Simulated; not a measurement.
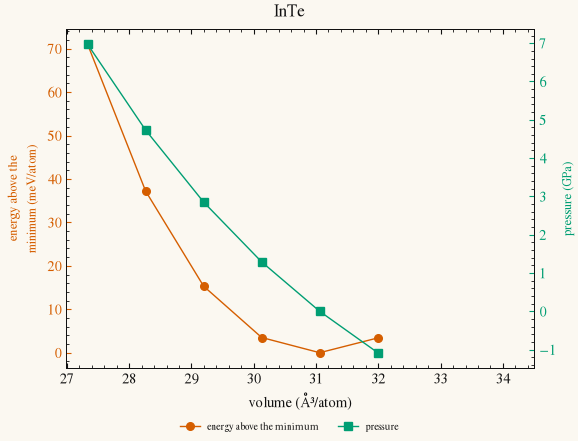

The picture above shows the energy above the minimum and pressure against volume for InTe, space group Fm-3m (No. 225).

Cell as given: a = 4.445 Å, b = 4.445 Å, c = 4.445 Å, α = 60.00°, β = 60.00°, γ = 60.00°; 2 atoms.

How it was computed, with an electronic-structure code: third-order Birch-Murnaghan fit to density functional energies at scaled volumes of the given relaxed cell, shape and atoms relaxed at each volume (as far as symmetry leaves them free); energies count from the fitted minimum; plane waves with PAW datasets, Γ-centred k mesh. Level: PBE, no spin polarisation.

| setting | value |
| --- | --- |
| wave cutoff | 420 eV |
| k mesh | 12×12×12 |
| occupations | Gaussian |
| smearing width | 0.1 eV |

The points at volume 32.923 Å³/atom and 34.165 Å³/atom are left out of the plot. What values does the calculation give there?

```
volume (Å³/atom)  energy above the minimum (meV/atom)  pressure (GPa)
          32.923                                 12.4           -1.97
          34.165                                 31.7           -2.94
```

Wall times with 2 atoms in the input, where recorded: PBE single point (7 runs), 5 to 7.3 s each; PBE cell relaxation, 29 s. They ran on one thread of Arm Neoverse V1. This isn't a like-for-like benchmark. The hosts were shared, and the program was a development build.
